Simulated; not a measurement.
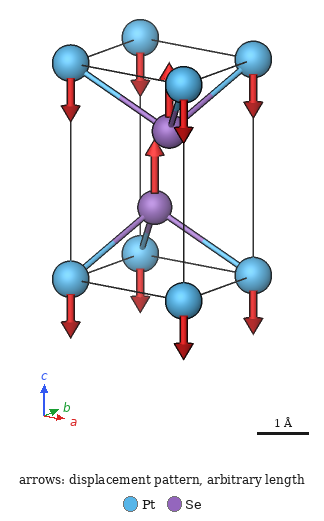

One vibrational mode of solid PtSe$_{2}$ relaxed at 16 GPa at the zone centre. Displacements are drawn as red arrows; their common scale and sign are arbitrary. A ball-and-stick model of the cell of the calculation, seen slightly off an axis.

Level of theory: DFT PBE+D3(BJ), scalar-relativistic, plane waves, PAW.

The input:
```yaml
crystal:
  lattice:
    - [3.6826159544, 0.0, 0.0]
    - [-1.8413079772, 3.1892389689, 0.0]
    - [0.0, 0.0, 4.3660500115]
  atoms:
    - { symbol: Pt, position: [0.0, 0.0, 0.0] }
    - { symbol: Se, position: [0.3333333333, 0.6666666667, 0.2872781595] }
    - { symbol: Se, position: [0.6666666667, 0.3333333333, 0.7127218405] }
basis:
  ecutwfc: 420
kpoints:
  mp_grid: { grid: [12, 12, 10] }
hamiltonian:
  xc: pbe
  dispersion: d3bj
scf:
  occupations: { method: fermi_dirac, width: 0.15 }
output:
  eigenvalues: true
phonons:
  method: dfpt
  eigenvectors: true
```

Command:
```bash
dft run input.yaml --threads 1 --pin off --max-ram 3072MiB --backend cpu --events-out ev --progress --plain --runs-dir out
```

The frequencies depend somewhat on the k-mesh and the smearing.

Q: Give the symmetry, activity and frequency of this mode.

A: This is the A₂u mode at 7.00 THz, optical level 2 of 4, counted from below, infrared-active by symmetry. The Se sublattice moves against the Pt sublattice, along c; the kinetic energy is shared as Se 55 %, Pt 45 %. In this calculation the crystal has no gap, so free carriers would screen its infrared response.

Timing: the PBE+D3(BJ) phonon run behind this took 4.3 min (wall time) on one thread of Intel Xeon Platinum 8259CL (Skylake/Cascade Lake), with a peak memory of 2 GiB. The host was shared, and the program was a development build.
